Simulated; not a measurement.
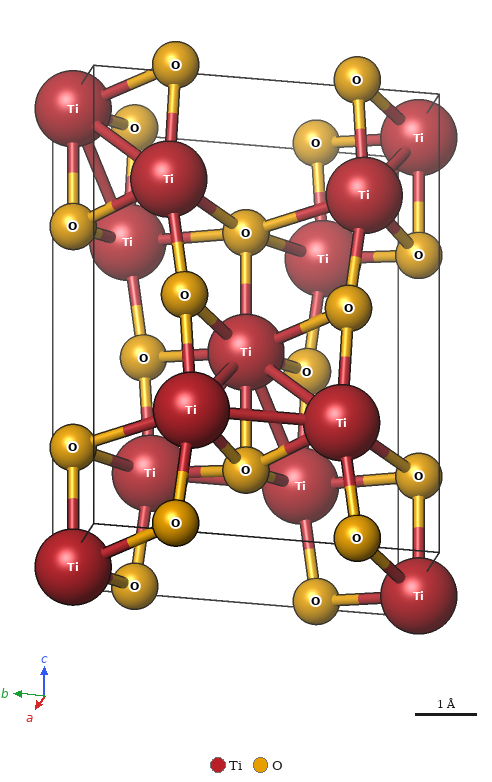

Figure 1. The input geometry (ball-and-stick view of the cell 2 times as large as that of the calculation, set on its symmetry axes, seen at an oblique angle). An atom can appear more than once, as a periodic image. Near neighbours in the periodic cell (some may lie outside the picture): Ti has 6 O at 2.06 to 2.10 Å and 4 Ti at 2.58 Å; Ti has 6 O at 1.99 to 2.23 Å and 3 Ti at 2.53 to 2.58 Å; O has 4 Ti at 2.03 to 2.06 Å; O has 5 Ti at 1.99 to 2.23 Å.

## Ti3O4: single-point calculation

System: Ti3O4 (Amm2, 7 atoms in the cell).
Method: DFT PBEsol, scalar-relativistic, plane waves, PAW, no spin polarisation.

The structure derives from a Materials Project entry. It belongs to a series of runs on one base structure; here: mode 1 (-194.0 1/cm) frozen in, largest displacement +0.228 A. Figures and captions count atoms from 1; the log counts them from 0 in places.

### Input
```yaml
crystal:
  lattice:
    - [2.9128162305, -4.0303540204, 0.0]
    - [2.9128162305, 4.0303540204, 0.0]
    - [0.0, 0.0, 2.9690273776]
  atoms:
    - { symbol: Ti, position: [-0.0258017758, 0.0258017758, 0.5] }
    - { symbol: Ti, position: [0.5481280125, 0.0172822865, 0.0] }
    - { symbol: Ti, position: [-0.0172822865, 0.4518719875, 0.0] }
    - { symbol: O, position: [0.7790261498, 0.7465404718, 0.0] }
    - { symbol: O, position: [0.2350882832, 0.7649117168, 0.5] }
    - { symbol: O, position: [0.2534595282, 0.2209738502, 0.0] }
    - { symbol: O, position: [0.7173351728, 0.2826648272, 0.5] }
basis:
  ecutwfc: 420
kpoints:
  mp_grid: { grid: [8, 8, 14] }
hamiltonian:
  xc: pbesol
scf:
  occupations: { method: gaussian, width: 0.15 }
output:
  forces: true
  stress: true
  eigenvalues: true
  write_density: true
  write_potential: true
  elf: true
  volumetric_format: npy
```

Command:
```bash
dft run input.yaml --threads 2 --pin off --max-ram 5120MiB --backend cpu --events-out ev --progress --plain --runs-dir out
```

### What the program printed
```
Engine: dft, x86_64-unknown-linux-gnu
Pseudopotentials: kind: paw
Pseudopotential: Ti, paw, valence charge 12, recommended cutoff 420 eV (normal), Ti.paw
Pseudopotential: O, paw, valence charge 6, recommended cutoff 420 eV (normal), O.paw
Functional definition: PBEsol
  exchange = pbesol_x
  correlation = pbesol_c
Crystal: 7 atoms, lattice volume = 69.711 Å³
Basis set: ecut = 420 eV, 1341 PW (Γ), exchange–correlation on 72×72×40 points (8 copies of the dense FFT grid, shifted against one another)
Bands: 37, of which v1, the nominal top of the filled ones, is band 30 counted from 1 (29 counted from 0)
Symmetry: 4 space group operations
Space group: Amm2 (ITA 38), of the structure as read, at distance tolerance 4.1e-5 Å
k-points: 168 of 896 (time reversal used)
Non-local potential: Ti, projectors of the file, l = 0: 3, l = 1: 2, l = 2: 3, l = 3: 1
Non-local potential: O, projectors of the file, l = 0: 2, l = 1: 2, l = 2: 1
PAW form: soft (Blöchl's): semilocal exchange-correlation on the pseudo side does not see the compensation charge
PAW frozen core: Ti, regenerated for the run's functional, and the local potential with it (the file was generated under x = pbe(κ = 0.804, μ = 0.2195149727645171), c = pbe(β = 0.06672455060314922))
PAW frozen core: O, regenerated for the run's functional, and the local potential with it (the file was generated under x = pbe(κ = 0.804, μ = 0.2195149727645171), c = pbe(β = 0.06672455060314922))
PAW one-centre angular grid: Ti, 590 points (default); XC on 64 Gauss nodes
PAW one-centre angular grid: O, 110 points (default); XC on 64 Gauss nodes
Initial density: superposition of atomic densities (neutral atoms: chi_scale 0, normalization atom), corrected by the library's trained network
Initial wavefunctions: pseudopotential atomic-orbital guess
Functional: x = pbesol(κ = 0.804, μ = 0.12345679012345678), c = pbesol(β = 0.046)
SCF iter   1: F=—  HF=-9674.217063 eV  |F-HF|=—  |Δ(HF+E_count)|=         —  Δρ=1.85e-2  dr2=2.03e-1  ethr=1.77e-3  ⟨swp⟩=4.8  Hψ=24638  notcnv=0
preconditioner: auto → LDOS  [metal: Δε(μ)=0.007 eV  Ē_g=9.912 eV  σ=0.150 eV  W_gap=0.03  n_scr=26 (ndim 8)  ℏωp=26.7 eV  f_vac=0.040  D(μ)=3.00/eV (n_scr^D=30)  β→1.0]
SCF iter   2: F=—  HF=-9674.199871 eV  |F-HF|=—  |Δ(HF+E_count)|=   1.72e-2  Δρ=1.58e-2  dr2=1.16e-1  ethr=3.39e-4  ⟨swp⟩=3.0  Hψ=15989  notcnv=0  defer=330
SCF iter   3: F=—  HF=-9674.167371 eV  |F-HF|=—  |Δ(HF+E_count)|=   3.25e-2  Δρ=3.15e-3  dr2=6.52e-3  ethr=1.93e-4  ⟨swp⟩=2.0  Hψ=9753  notcnv=0  defer=330
SCF iter   4: F=—  HF=-9674.166615 eV  |F-HF|=—  |Δ(HF+E_count)|=   7.55e-4  Δρ=1.08e-3  dr2=1.01e-3  ethr=1.09e-5  ⟨swp⟩=2.1  Hψ=9173  notcnv=0  defer=327
SCF iter   5: F=—  HF=-9674.166489 eV  |F-HF|=—  |Δ(HF+E_count)|=   1.26e-4  Δρ=3.06e-4  dr2=7.05e-5  ethr=1.68e-6  ⟨swp⟩=2.0  Hψ=7848  notcnv=0  defer=327
SCF iter   6: F=—  HF=-9674.166438 eV  |F-HF|=—  |Δ(HF+E_count)|=   5.03e-5  Δρ=1.30e-4  dr2=9.05e-6  ethr=1.17e-7  ⟨swp⟩=2.0  Hψ=9000  notcnv=0  defer=327
SCF iter   7: F=—  HF=-9674.166438 eV  |F-HF|=—  |Δ(HF+E_count)|=   6.70e-7  Δρ=3.09e-5  dr2=3.57e-7  ethr=1.51e-8  ⟨swp⟩=2.0  Hψ=8789  notcnv=0  defer=327
SCF iter   8: F=-9674.166438 eV  HF=-9674.166438 eV  |F-HF|=3.50e-9  |Δ(HF+E_count)|=   1.11e-7  Δρ=6.59e-6  dr2=2.03e-8  ethr=1.67e-10  ⟨swp⟩=14.5  Hψ=45341  notcnv=0
SCF 1 converged in 8 iterations: F = -9674.166438 eV  dr2 = 2.03e-8
  greatest PAW one-centre occupation: 0.999 electrons in one spin orbital (limit 2), on the Ti atom at site 2 (counted from 0), in its partial waves of l = 0
```

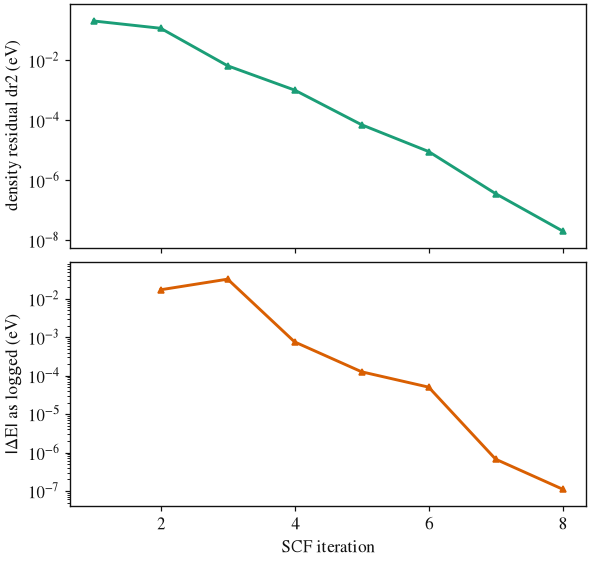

Figure 2. Convergence of the self-consistent field: density residual dr2 and size of the energy change against the SCF iteration. The residual falls at every step.

```
SCF converged after 8 iterations
Free energy (F): -9674.166438 eV
Harris-Foulkes:  -9674.166438 eV  (|F-HF|=3.50e-9)
Internal energy: -9674.132511 eV  (E = F + TS)
E sigma→0 (E₀):  -9674.149474 eV
Entropy (-TS):   -0.033927 eV (-4.847 meV/atom)
Fermi energy:    13.740496 eV
--- Per-component energies (eV) ---
  E_band       = -412.636597
  E_kinetic    = 1530.183497
  E_local      = -3813.782064  (includes V_loc(G=0)·N_el)
  E_nonlocal   = 217.399648
  E_hartree    = 1526.766808
  E_xc         = -587.556160
  E_vxc        = -746.769649  (∫ρ·V_xc dr)
  E_paw        = -3676.388294  (= ΣΔE_a)
  E_vpaw       = -653.213939  (= ΣTr[D̂ρ^β])
  E_aug_tail   = 0.010139  (compensation charges beyond the density's cutoff)
  E_ewald      = -4871.325390
  E_core_change = 0.559305  (= ΣΔE_core)
  E_smearing   = -0.033927  (= −TS)
  E_closure    = 0.000000  (closes the sum)
  Σ components = -9674.166438   (vs F -9674.166438, Δ=0.00e0)
--- Forces (eV/Å), atoms counted from 1 ---
  atom   1  Ti     0.00000000    -4.16641901    -0.00000000
  atom   2  Ti    -3.85249432     1.43534572     0.00000000
  atom   3  Ti     3.85249432     1.43534572     0.00000000
  atom   4  O      0.83357649     1.54857173     0.00000000
  atom   5  O      0.00000000    -0.83270567    -0.00000000
  atom   6  O     -0.83357649     1.54857173     0.00000000
  atom   7  O      0.00000000    -0.96863135    -0.00000000
  max |Σ_I F_I| component: 7.89e-5 eV/Å
--- Stress (GPa, compression-positive) ---
        2.841158       0.000000       0.000000
        0.000000       5.144094       0.000000
        0.000000       0.000000      -0.311597
  P = ⅓ Tr σ = 2.5579 GPa (25.579 kbar)
--- Band table (eV; the first three rows and the last of 168) ---
  k-point 0: bands = ["-43.6426", "-43.4898", "-43.0865", "-20.6338", "-20.2651", "-20.1221", "-19.9720", "-19.7583", "-19.7026", "-19.3779", "-19.3711", "-19.2465", "-7.1740", "-5.8362", "-4.7373", "-4.6740", "5.4297", "5.9370", "6.5082", "7.4832", "7.7593", "8.5457", "8.5954", "9.3434", "9.5360", "10.7476", "10.8314", "10.8811", "11.6366", "13.7807", "14.5147", "14.7838", "15.2220", "15.4072", "15.9825", "16.0040", "16.0451"]
  k-point 1: bands = ["-43.6389", "-43.4879", "-43.0861", "-20.6253", "-20.2545", "-20.1207", "-19.9994", "-19.7821", "-19.6970", "-19.3933", "-19.3806", "-19.2448", "-7.1422", "-5.8147", "-4.7393", "-4.6849", "5.4981", "5.9483", "6.5514", "7.4832", "7.7890", "8.5136", "8.5993", "9.2972", "9.3447", "10.5957", "10.7983", "10.8547", "11.7758", "13.7099", "14.4483", "14.8408", "15.2686", "15.3986", "15.8214", "16.0704", "16.3362"]
  k-point 2: bands = ["-43.6285", "-43.4827", "-43.0852", "-20.6019", "-20.2247", "-20.1217", "-20.0698", "-19.8412", "-19.6863", "-19.4499", "-19.3904", "-19.2455", "-7.0579", "-5.7528", "-4.7414", "-4.7158", "5.6872", "5.9895", "6.6510", "7.4851", "7.8681", "8.4531", "8.5701", "9.0041", "9.1520", "10.1069", "10.7153", "10.7769", "12.1422", "13.5737", "14.2601", "14.9196", "15.3403", "15.3814", "15.8606", "16.2283", "16.6933"]
  k-point 167: bands = ["-43.5644", "-43.4529", "-43.0816", "-20.5766", "-20.5563", "-20.2421", "-20.2317", "-19.8879", "-19.6182", "-19.4927", "-19.4478", "-19.2812", "-6.8039", "-5.4011", "-4.7200", "-4.6807", "5.6515", "5.9696", "6.9280", "7.0451", "7.7307", "7.8167", "8.5972", "9.1188", "9.7752", "9.8948", "9.9422", "10.0134", "12.0629", "12.1512", "15.0311", "15.5996", "15.7836", "16.1646", "16.4827", "16.5444", "16.6528"]
```

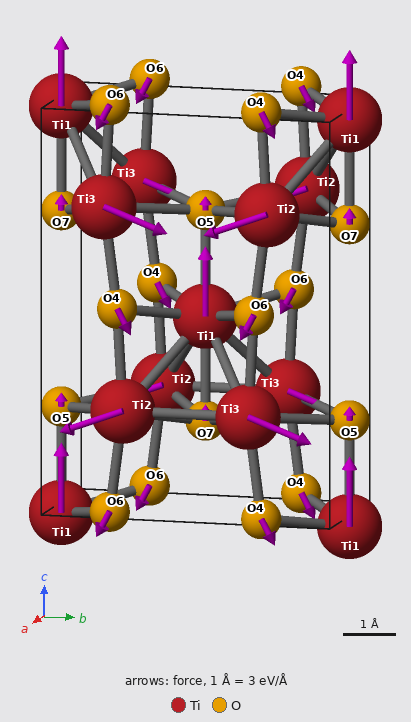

Figure 3. Forces on the atoms as pink arrows (ball-and-stick view of the cell 2 times as large as that of the calculation, set on its symmetry axes, seen slightly off an axis; atoms are numbered from 1 in the order of the input). The largest act on Ti1 (4.17 eV/Å); Ti2, Ti3 (4.11 eV/Å); O4, O6 (1.76 eV/Å). The geometry is not a stationary point of this energy.

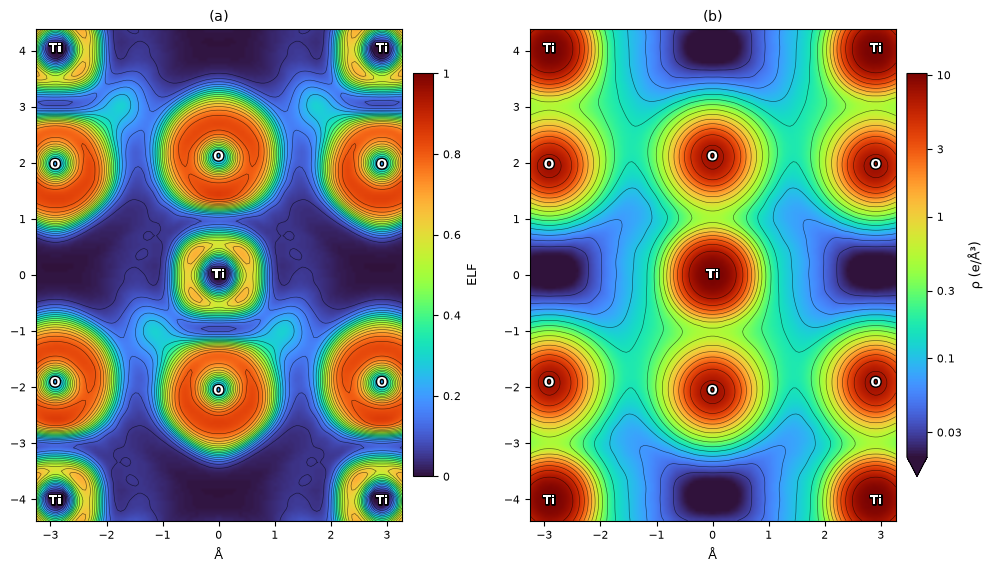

Figure 4. (a) electron localisation function; (b) valence charge density (pseudo) on the (100) plane of the conventional cell. Ti–O (2.07 Å): the density is about 0.52 e/Å³ at the midpoint; the ELF is about 0.10 at the midpoint (a polar contact without a shared pair, in a metal). Ti–O (2.10 Å): ρ at the midpoint is about 0.49 e/Å³; the ELF is about 0.15 at the midpoint (no shared pair; the contact is polar). Away from the nuclei the density in this plane falls to 0.01 e/Å³ at its lowest. The strong features right at Ti lie inside the PAW spheres (semicore, d or f shells) and say nothing about bonding. The plotted fields are those of the smooth pseudo-waves, so they aren't physical inside the PAW spheres.

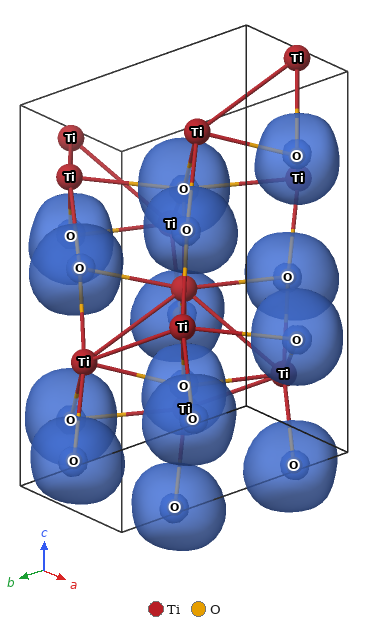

Figure 5. Isosurface of the electron localisation function at 0.6 (blue), seen at an oblique angle. Only the valence region is drawn (cores and ρ < 0.01 e/Å³ removed). Sticks mark near contacts. The outline is the cell set on symmetry axes. Along the contacts the grid gives the following. Ti–O (1.99 Å): the ELF is about 0.15 at the midpoint; no shared pair; the contact is polar. Ti–Ti (2.53 Å): the ELF is about 0.20 at the midpoint (no localised pair between them).

### Key numbers

```tsv
quantity	value
outcome	converged
space group (tolerance 0.01 Å)	Amm2 (38)
electrons treated	60
free energy	−9674.1664 eV
Fermi energy	13.740 eV
gap on the k-point mesh	none (metallic)
pressure	2.56 GPa
largest force (length of the vector)	4.166 eV/Å
hardware	2 threads of Intel Xeon @ 2.50GHz (Skylake/Cascade Lake), 189 GiB of memory available, shared host
wall time	57 s (CPU time 1.8 min)
peak memory	0.6 GiB
```
